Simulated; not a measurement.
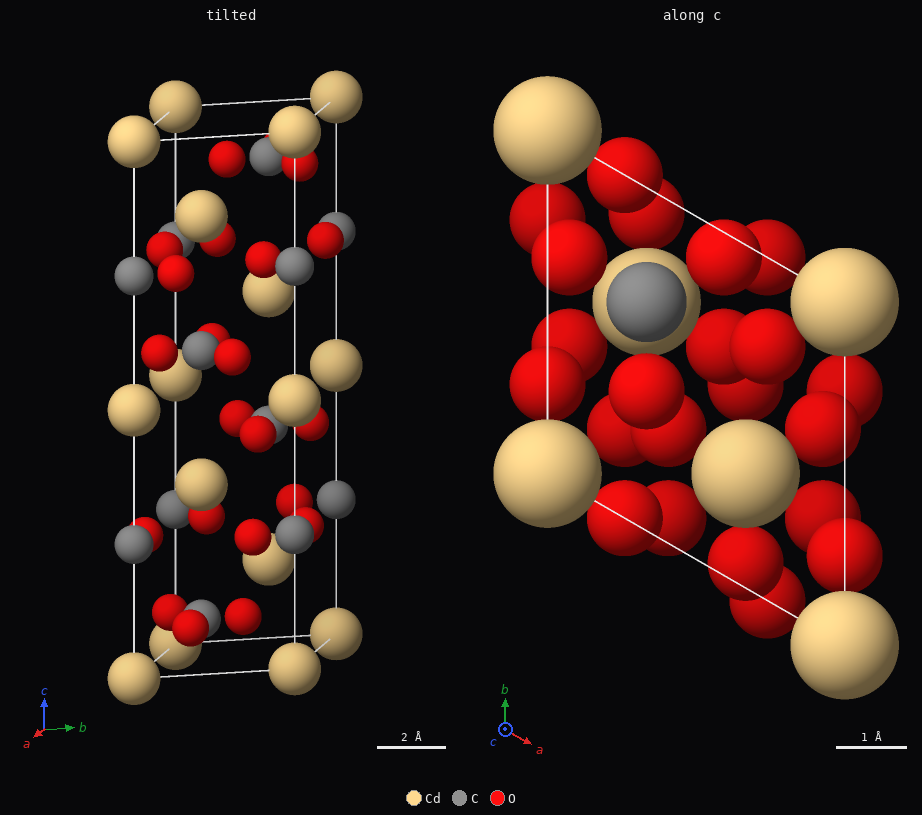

Drawn in the spheres-only manner and seen slightly off an axis and along the c axis. The lines enclose the conventional unit cell; boundary atoms appear with their images.

CdCO₃, space group R-3c (No. 167), a = 4.945 Å, b = 4.945 Å, c = 16.300 Å, α = 90.00°, β = 90.00°, γ = 120.00°. The structure was taken from a structure as deposited in the Crystallography Open Database. Earlier steps of the study may have refined or changed the cell and positions. It was run through an electronic-structure code as a DFT input.

This one geometry was computed with an electronic-structure code (DFT, plane waves, PAW) at six levels of theory: LC-wPBE, r2SCAN, PBE, LDA, PBE0 and dielectric-dependent PBE0 (fraction 1/eps_inf of PBE). It was relaxed beforehand with r2SCAN.

**Which level gives the highest pressure at this volume, and what does that say about its equilibrium volume?**

Highest: PBE (5.3 GPa), which points to the largest equilibrium volume. Lowest, with the smallest volume: LDA (-5.3 GPa). Levels within 0.5 GPa of each other can't be told apart.

**How does the band gap change with the level of theory?**

LDA: a gap of 2.69 eV, indirect; PBE: a gap of 2.88 eV, indirect; r2SCAN: a gap of 3.46 eV, indirect; PBE0: a gap of 5.49 eV, indirect; dielectric-dependent PBE0 (fraction 1/eps_inf of PBE): a gap of 6.02 eV, indirect; LC-wPBE: a gap of 10.58 eV, indirect.

**Collect the results in a table.**

| level | cutoff (eV) | k-mesh of the run's cell | gap (eV) | pressure (GPa) |
| --- | --- | --- | --- | --- |
| LC-wPBE | 420 | 4×4×4 | 10.58 | -1.9 |
| r2SCAN | 500 | 6×6×6 | 3.46 | 0.0 |
| PBE | 420 | 6×6×6 | 2.88 | 5.3 |
| LDA | 420 | 6×6×6 | 2.69 | -5.3 |
| PBE0 | 420 | 4×4×4 | 5.49 | -0.6 |
| dielectric-dependent PBE0 (fraction 1/eps_inf of PBE) | 420 | 4×4×4 | 6.02 | -1.7 |

Gaps are taken on the k-mesh, the band path or extra points of each run.

PAW datasets: the set soft_1.

Timing: 6 timed runs behind this (inputs of 10 atoms) needed 2.7 s to 1.8 min of wall time each (median 21 s), on 4 threads of Intel Xeon 6975P-C (Granite Rapids). For example: LDA single point, 2.7 s; PBE band structure, 4.2 s; r2SCAN single point, 5.7 s; LC-wPBE single point, 36 s; PBE0 single point, 82 s. Launch command: `dft run input.yaml --threads 4 --pin off --max-ram 7372MiB --backend cpu --events-out ev --progress --plain --runs-dir out`. This isn't a like-for-like benchmark. The hosts were shared, so the times are rough. The program was a development build.
